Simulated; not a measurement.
**ZnS: a failed or faulty run and its cure**

System: ZnS (P1, 8 atoms in the cell).
Method of run 1: DFT, PBE, plane waves, PAW, no spin polarisation.

The structure derives from an entry of the Crystallography Open Database. The run did not end well. Text and figures count atoms from 1; the logs count them from 0 in places.

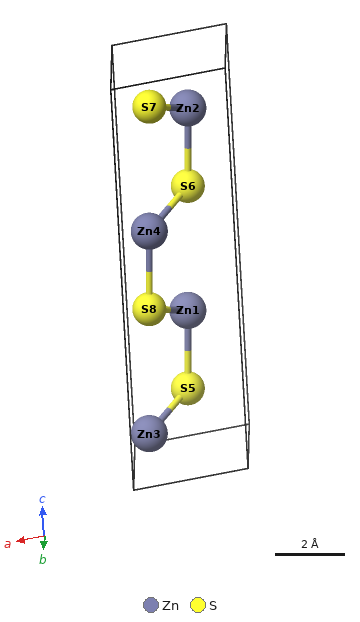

The structure (ball-and-stick view of the cell of the calculation, set on other vectors, seen at an oblique angle; atoms are numbered from 1 in the order of the input). An atom can appear more than once, as a periodic image. Near neighbours in the periodic cell (some may lie outside the picture): Zn has 4 S at 2.31 to 2.52 Å; S has 4 Zn at 2.31 to 2.52 Å.

Input, run 1:
```yaml
crystal:
  lattice:
    - [-3.8109987816, 0.0, 0.0]
    - [-1.9054993908, -3.3004217586, 0.0]
    - [-0.7621997563, 0.0, 12.468]
  atoms:
    - { symbol: Zn, position: [0.2025833333, 0.3333333333, 0.65375] }
    - { symbol: Zn, position: [0.3025833333, 0.3333333333, 0.15375] }
    - { symbol: Zn, position: [0.4859166667, 0.6666666667, 0.90375] }
    - { symbol: Zn, position: [0.5859166667, 0.6666666667, 0.40375] }
    - { symbol: S, position: [0.1640833333, 0.3333333333, 0.84625] }
    - { symbol: S, position: [0.2640833333, 0.3333333333, 0.34625] }
    - { symbol: S, position: [0.6474166667, 0.6666666667, 0.09625] }
    - { symbol: S, position: [0.5474166667, 0.6666666667, 0.59625] }
basis:
  ecutwfc: 420
kpoints:
  mp_grid: { grid: [8, 8, 3] }
hamiltonian:
  xc: pbe
scf:
  occupations: { method: gaussian, width: 0.05 }
  max_iter: 3
output:
  forces: true
  eigenvalues: true
  stress: true
```

Command:
```bash
dft run input.yaml --threads 2 --pin off --max-ram 5120MiB --backend cpu --events-out ev --progress --plain --runs-dir out
```

Hardware: 2 threads of Intel Xeon (Sapphire Rapids), 32 GiB of memory available, shared host.

Output, shortened to warnings, some set-up lines, iterations and results (run 1):
```
Error: did not converge after 3 iterations: dr2 = 3.46e-5 (threshold 1.00e-7), under the density mixer `msr1`, which `scf.mixing.algorithm: auto` chose by the deck's other keys (type `scf.mixing.algorithm: msr1` to keep it); raise `scf.max_iter`, which need not help a stalled SCF, or adjust the mixing (`scf.mixing`) or, under a smearing, its width (`scf.occupations.width`, in either direction: …
Basis set: ecut = 420 eV, 3061 PW (Γ), exchange–correlation on 54×54×180 points (8 copies of the dense FFT grid, shifted against one another)
Symmetry: 1 space group operations
k-points: 98 of 192 (time reversal used)
Initial density: superposition of atomic densities (neutral atoms: chi_scale 0, normalization atom), corrected by the library's trained network
[...]
SCF iter   1: F=—  HF=-16890.653920 eV  |F-HF|=—  |Δ(HF+E_count)|=         —  Δρ=6.98e-4  dr2=1.23e-3  ethr=1.77e-3  ⟨swp⟩=4.8  Hψ=42050  notcnv=0
SCF iter   2: F=—  HF=-16890.653409 eV  |F-HF|=—  |Δ(HF+E_count)|=   5.11e-4  Δρ=3.57e-4  dr2=3.07e-4  ethr=1.71e-6  ⟨swp⟩=3.0  Hψ=20436  notcnv=0
SCF iter   3: F=—  HF=-16890.653562 eV  |F-HF|=—  |Δ(HF+E_count)|=   1.53e-4  Δρ=1.57e-4  dr2=3.46e-5  ethr=4.27e-7  ⟨swp⟩=3.0  Hψ=22096  notcnv=0
Error: did not converge after 3 iterations: dr2 = 3.46e-5 (threshold 1.00e-7), under the density mixer `msr1`, which `scf.mixing.algorithm: auto` chose by the deck's other keys (type `scf.mixing.algorithm: msr1` to keep it); raise `scf.max_iter`, which need not help a stalled SCF, or adjust the …
```

> What went wrong, and how is the input to be mended?

This input holds a deliberate fault: too few SCF iterations. The cap is below what the field needs. The run did not converge: “did not converge after 3 iterations: dr2 = 3.46e-5 (threshold 1.00e-7), under the density mixer `msr1`, which `scf.mixing.algorithm: auto` chose by the deck's other keys (type `scf.mixing.algorithm: msr1` to keep it) …” Its last values aren't those of a finished run. Likely cause: The residual was still falling when the limit of 3 iterations cut the run off.

A run of the same system that converges differs from this input as follows (lines with − go, lines with + come):
```diff
-  max_iter: 3
```

Output, shortened to warnings, some set-up lines, iterations and results (run 2):
```
Basis set: ecut = 420 eV, 3061 PW (Γ), exchange–correlation on 54×54×180 points (8 copies of the dense FFT grid, shifted against one another)
Symmetry: 1 space group operations
k-points: 98 of 192 (time reversal used)
Initial density: superposition of atomic densities (neutral atoms: chi_scale 0, normalization atom), corrected by the library's trained network
[...]
SCF iter   1: F=—  HF=-16890.652867 eV  |F-HF|=—  |Δ(HF+E_count)|=         —  Δρ=6.21e-4  dr2=1.05e-3  ethr=1.77e-3  ⟨swp⟩=8.9  Hψ=19958  notcnv=0  defer=1
SCF iter   2: F=—  HF=-16890.653434 eV  |F-HF|=—  |Δ(HF+E_count)|=   5.66e-4  Δρ=4.57e-4  dr2=3.95e-4  ethr=1.46e-6  ⟨swp⟩=3.0  Hψ=9534  notcnv=0  defer=2
SCF iter   3: F=—  HF=-16890.653649 eV  |F-HF|=—  |Δ(HF+E_count)|=   2.15e-4  Δρ=3.52e-4  dr2=1.08e-4  ethr=5.48e-7  ⟨swp⟩=2.0  Hψ=7380  notcnv=0
SCF iter   4: F=—  HF=-16890.653584 eV  |F-HF|=—  |Δ(HF+E_count)|=   6.50e-5  Δρ=8.93e-5  dr2=1.45e-5  ethr=1.50e-7  ⟨swp⟩=2.0  Hψ=7139  notcnv=0
SCF iter   5: F=—  HF=-16890.653555 eV  |F-HF|=—  |Δ(HF+E_count)|=   2.89e-5  Δρ=4.42e-5  dr2=4.12e-6  ethr=2.01e-8  ⟨swp⟩=2.0  Hψ=7127  notcnv=0
SCF iter   6: F=—  HF=-16890.653556 eV  |F-HF|=—  |Δ(HF+E_count)|=   1.09e-6  Δρ=1.17e-5  dr2=2.71e-7  ethr=5.73e-9  ⟨swp⟩=3.0  Hψ=7530  notcnv=0
SCF iter   7: F=—  HF=-16890.653556 eV  |F-HF|=—  |Δ(HF+E_count)|=   2.40e-7  Δρ=1.34e-5  dr2=1.56e-7  ethr=1.39e-10  ⟨swp⟩=8.4  Hψ=18688  notcnv=0
SCF iter   8: F=-16890.653556 eV  HF=-16890.653556 eV  |F-HF|=5.92e-9  |Δ(HF+E_count)|=   8.11e-8  Δρ=1.66e-6  dr2=5.51e-9  ethr=1.39e-10  ⟨swp⟩=4.3  Hψ=15375  notcnv=0
SCF 1 converged in 8 iterations: F = -16890.653556 eV  dr2 = 5.51e-9
SCF converged after 8 iterations
Free energy (F): -16890.653556 eV
Harris-Foulkes:  -16890.653556 eV  (|F-HF|=5.92e-9)
Internal energy: -16890.653556 eV  (E = F + TS)
E sigma→0 (E₀):  -16890.653556 eV
Fermi energy:    6.999094 eV
--- Per-component energies (eV) ---
  E_band       = 25.009667
  E_kinetic    = 954.004533
  E_local      = -8149.981109  (includes V_loc(G=0)·N_el)
  E_nonlocal   = 2571.170395
  E_hartree    = 3408.906796
  E_xc         = -937.866999
  E_vxc        = -558.568879  (∫ρ·V_xc dr)
  E_paw        = -9714.174686  (= ΣΔE_a)
  E_vpaw       = -1609.426320  (= ΣTr[D̂ρ^β])
  E_aug_tail   = -0.001464  (compensation charges beyond the density's cutoff)
  E_ewald      = -5022.711021
  E_smearing   = -0.000000  (= −TS)
  E_closure    = -0.000000  (closes the sum)
  Σ components = -16890.653556   (vs F -16890.653556, Δ=0.00e0)
--- Forces (eV/Å), atoms counted from 1 ---
  atom   1  Zn    -0.02937186     0.01026347     0.26972336
  atom   2  Zn    -0.03538232     0.06252053     0.33808280
  atom   3  Zn    -0.25942089    -0.02232553     0.44987687
  atom   4  Zn     0.00255758     0.00111502     0.26591118
  atom   5  S     -0.19026401     0.06752389    -0.27812462
  atom   6  S      0.03031758    -0.00803350    -0.25958798
  atom   7  S      0.48609538    -0.11547569    -0.51129205
  atom   8  S     -0.00453328     0.00441279    -0.27457989
  max |Σ_I F_I| component: 9.66e-6 eV/Å
--- Stress (GPa, compression-positive) ---
        2.488920      -0.472750       1.544737
       -0.472750       2.968685      -0.238946
        1.544737      -0.238946       0.861687
  P = ⅓ Tr σ = 2.1064 GPa (21.064 kbar)
```

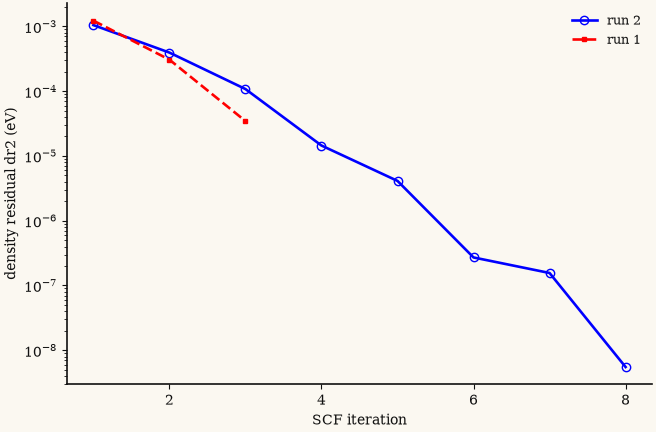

Convergence of the two runs: density residual dr2 against the SCF iteration. Run 2 takes 8 iterations in all, and run 1 stops after 3.

The two runs side by side:

| quantity | run 1 | run 2 |
| --- | --- | --- |
| outcome | not converged | converged |
| free energy per atom (eV) | – | −2111.3317 |
| gap on the mesh (eV) | – | 2.03 |
| pressure (GPa) | – | 2.11 |
| volume per atom (Å³) | – | 19.60 |
| largest force (eV/Å) | – | 0.715 |
| SCF iterations | – | 8 |
| irreducible k-points | – | 98 |
| plane waves at Γ | – | 3061 |
| wall time (shared host) | 18 s | 23 s |
